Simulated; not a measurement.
Read the following structure.

```
P Al Ga
1.0
     3.85908    0.00000    0.00000
     0.00000    9.44977    0.00000
     0.00000    0.00000   26.13454
P Al Ga
11 6 5
Direct
  0.50000 0.91688 0.28698
  0.00000 0.58344 0.32969
  0.50000 0.25043 0.37217
  0.00000 0.91698 0.41488
  0.50000 0.58397 0.45737
  0.00000 0.25053 0.50008
  0.50000 0.91752 0.54257
  0.00000 0.58408 0.58528
  0.50000 0.25106 0.62777
  0.00000 0.91762 0.67048
  0.50000 0.58461 0.71297
  0.50000 0.66677 0.28703
  0.50000 0.00032 0.37223
  0.50000 0.33386 0.45743
  0.50000 0.66741 0.54263
  0.50000 0.00096 0.62783
  0.50000 0.33450 0.71302
  0.00000 0.33355 0.32963
  0.00000 0.66709 0.41483
  0.00000 0.00064 0.50003
  0.00000 0.33418 0.58523
  0.00000 0.66773 0.67042
```

Question: Characterise the structure given above.

Answer: Its composition is Al$_{6}$Ga$_{5}$P$_{11}$. The cell holds 22 atoms (6 Al, 5 Ga, 11 P), Z = 1. Within bonding distance, the neighbour counts come to Al 2 to 4 (mean 3.5), Ga 3 to 4 (mean 3.8) and P 2 to 4 (mean 3.6). The contacts within bonding distance build Al6Ga5P11 layers parallel to (001).

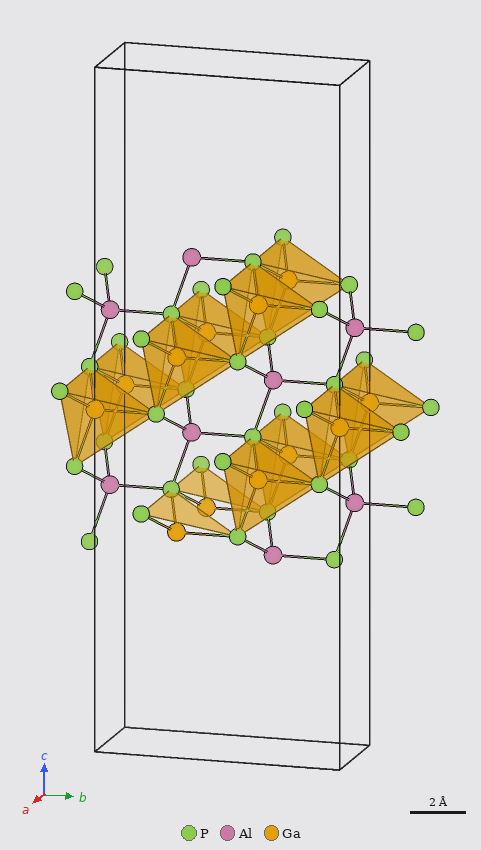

An orthographic polyhedral view of the structure, slightly off an axis. Atoms at the boundary of the simulation cell (the box) are drawn once for each face, edge or corner they touch. A few atoms beyond the faces are included. Colours: aluminium pink, gallium orange, phosphorus green.

Starting structure: a structure based on an entry of the Materials Project, from which, or from its relaxed cell, a slab was cut. Earlier steps of the study, as a rule a relaxation of our own, may have changed the cell and positions, so they can lie some per cent off the listed ones. It was set up as input for a calculation with the program.

Run time: the PBEsol single point behind this (22 atoms in its input) lasted 0.02 s of wall time on 2 threads of Intel Xeon 6975P-C (Granite Rapids). Command: `dft run input.yaml --threads 2 --pin off --max-ram 5120MiB --backend cpu --events-out ev --progress --plain --runs-dir out`. The host was shared, so the time is rough. The program was a development build.
